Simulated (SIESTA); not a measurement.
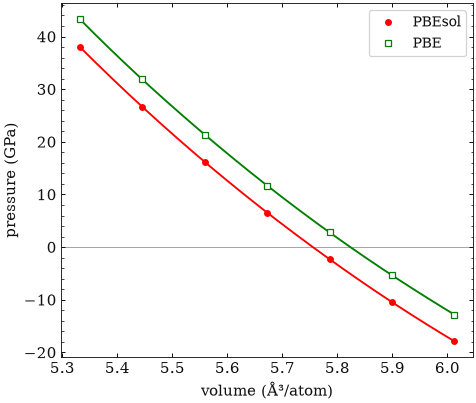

How it was computed, with SIESTA 5.4.2: DFT in numerical atomic orbitals with pseudopotentials, no spin polarisation; energies at scaled volumes of the given cell, shape and fractions fixed, counted from the fit's minimum, third-order Birch-Murnaghan fit. All runs: no spin polarisation.

- k mesh: 12×12×7
- occupations: Fermi–Dirac
- smearing width: 0.05 eV
- potentials: PseudoDojo 0.4 standard, converted to PSML, two zetas on semicore shells

Figure. Pressure against volume, with one curve for each functional, for C (space group P6_3/mmc).

The fitted equilibrium volumes, smallest first, are PBEsol 5.755, PBE 5.824 Å³/atom. The fitted bulk moduli, smallest first, are PBE 424.8, PBEsol 439.7 GPa. For PBEsol, the pressure falls from 38.02 GPa at volume 5.3318 Å³/atom to −17.87 GPa at 6.0124 Å³/atom, and changes sign near 5.76 Å³/atom. For PBE, the pressure falls from 43.31 GPa at volume 5.3318 Å³/atom to −12.81 GPa at 6.0124 Å³/atom, and changes sign near 5.82 Å³/atom.

Note: mulliken charges mean little with such far-reaching orbitals; the atomic fractions, and in a volume scan the shape, are frozen while scaling, which makes layered, chain and framework solids too stiff.

Wall times with 4 atoms in the input: PBEsol single point (7 runs), 54 to 63 s each; PBE single point (7 runs), 83 s to 2.3 min each; PBEsol equation of state, 6.8 min; PBE equation of state, 12 min. They ran on one thread of Arm Neoverse V2 or Intel Xeon at 2.7 GHz. Each time covers all that its run computed. The hosts were shared, so the times are rough.
